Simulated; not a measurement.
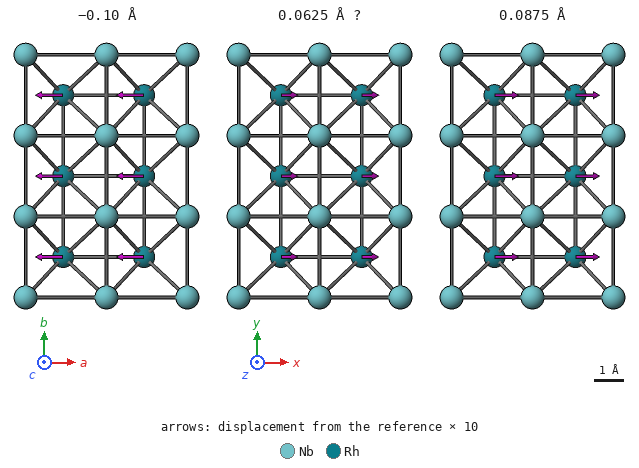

Energy scan for crystalline NbRh (P4/mmm), in which the whole Rh sublattice is shifted rigidly, along Cartesian [1 0 0], all else fixed. Style: ball-and-stick. Shown: the cell of the calculation, repeated 2 × 3 × 2 with one cell outlined, along the c axis. Purple arrows: displacements from the reference.

These are results of DFT PBEsol, scalar-relativistic, plane waves, PAW, not measurements. Set-up: plane-wave cutoff 420 eV; k-point mesh 16 × 16 × 12; occupations gaussian; smearing width 0.15 eV; no spin polarisation. Energies (free energies at the smearing named) are counted from the cell as listed in its source, which wasn't relaxed.

```csv
displacement (Å),ΔE (meV/cell)
−0.1000,21.5
−0.0500,5.4
0.0000,0.0
0.0125,0.3
0.0250,1.3
0.0375,3.0
0.0625,?
0.0750,12.1
0.0875,16.4
```

Q: One row is withheld. What is its energy?

A: A straight line between the two neighbours gives 9.1 meV/cell. A cubic through the four nearest rows (0.0250, 0.0375, 0.0750, 0.0875) gives, with Lagrange weights, (−0.2000)(1.3) + (0.5000)(3.0) + (1.0000)(12.1) + (−0.3000)(16.4) = 8.4 meV/cell. The calculation gives 8.4 meV/cell, so the cubic is right to the digits shown and the straight line 0.7 meV/cell too high, as the curve bends upwards here.

The whole profile:

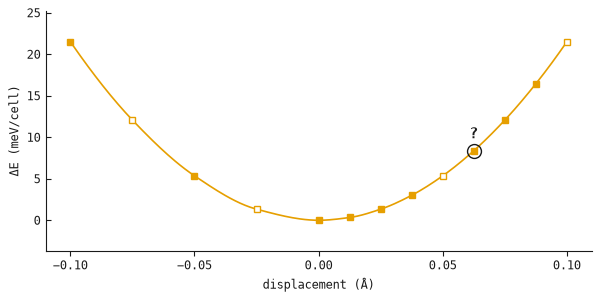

Time and hardware: 9 of the runs behind this (PBEsol single point; inputs of 2 atoms) took 7.9 to 26 s of wall time each (median 19 s), on one thread of Arm Neoverse V2 or Intel Xeon Platinum 8488C (Sapphire Rapids). Launch command: `dft run input.yaml --threads 1 --pin off --max-ram 2560MiB --backend cpu --events-out ev --progress --plain --runs-dir out`. The hosts were shared, so the times are rough. The program was a development build.
